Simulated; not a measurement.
The calculation's input:

```
crystal:
  lattice:
    - [3.059194977, 0.0, 0.0]
    - [-1.5295974885, 2.6493405652, 0.0]
    - [0.0, 0.0, 13.7112348061]
  atoms:
    - { symbol: Al, position: [0.3333333333, 0.6666666667, 0.75] }
    - { symbol: Al, position: [0.6666666667, 0.3333333333, 0.25] }
    - { symbol: Nb, position: [0.3333333333, 0.6666666667, 0.089001149] }
    - { symbol: Nb, position: [0.6666666667, 0.3333333333, 0.589001149] }
    - { symbol: Nb, position: [0.6666666667, 0.3333333333, 0.910998851] }
    - { symbol: Nb, position: [0.3333333333, 0.6666666667, 0.410998851] }
    - { symbol: C, position: [0.0, 0.0, 0.0] }
    - { symbol: C, position: [0.0, 0.0, 0.5] }
basis:
  ecutwfc: 420
kpoints:
  mp_grid: { grid: [12, 12, 4] }
hamiltonian:
  xc: pbesol
scf:
  occupations: { method: gaussian, width: 0.1 }
output:
  forces: true
  stress: true
  eigenvalues: true
  write_density: true
  write_potential: true
  elf: true
  volumetric_format: npy
relax:
  adjacent_minimum: "off"
  f_tol: 0.01
  max_steps: 30
  cell: { stress_tol: 0.1, fix: [volume] }
```

Command:

```sh
dft run input.yaml --threads 2 --pin off --max-ram 5120MiB --backend cpu --events-out ev --progress --plain --runs-dir out
```

Below, planes, directions and counts refer to the conventional cell (a = 3.06 Å, b = 3.06 Å, c = 13.71 Å, α = 90.00°, β = 90.00°, γ = 120.00°).

The fields are those of the run's last geometry, not of the input's.

Space group P6₃/mmc; a structure from a database of computed crystals, not necessarily the ambient phase; changed on purpose from its base cell (volume × 0.97, shape and atoms relaxed); computed pressure about 6 GPa in this cell.

These are results of DFT PBEsol, scalar-relativistic, plane waves, PAW, not measurements.

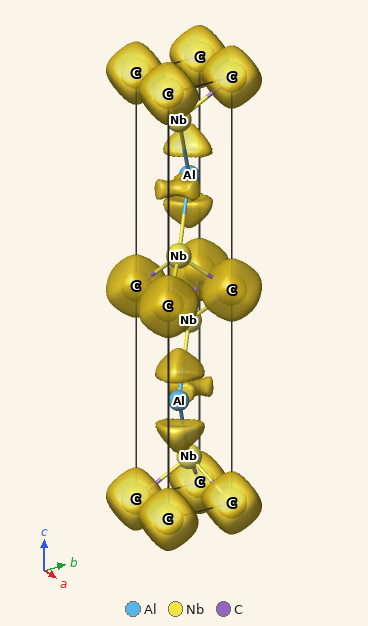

Nb2AlC. Isosurface of the electron localisation function at 0.65 (yellow), seen slightly off an axis. Core shells and regions of very low density are left out. Sticks mark near contacts.

### Identify the bonds, lone pairs and shells in this picture.

At this value the surface marks out two regions wrapped around C (the valence shell of each) and six pockets between the atoms, centred on no nucleus (multi-centre or interstitial), counted in one cell of 8 atoms. Regions shared between cells count once. Profiles from the grid: Nb–C (2.15 Å): the ELF peaks at about 0.75 in the valence shell of C, 0.6 Å from its nucleus, and drops to about 0.25 between the two atoms. Nb–Al (2.82 Å): the ELF is about 0.35 at the midpoint.

Timing: a run of the PBEsol fixed-volume relaxation behind this (8 atoms in its input) needed 29 s on 2 threads of Arm Neoverse V2, with a peak memory of 0.53 GiB. The host was shared, so the time is rough. The program was a development build.
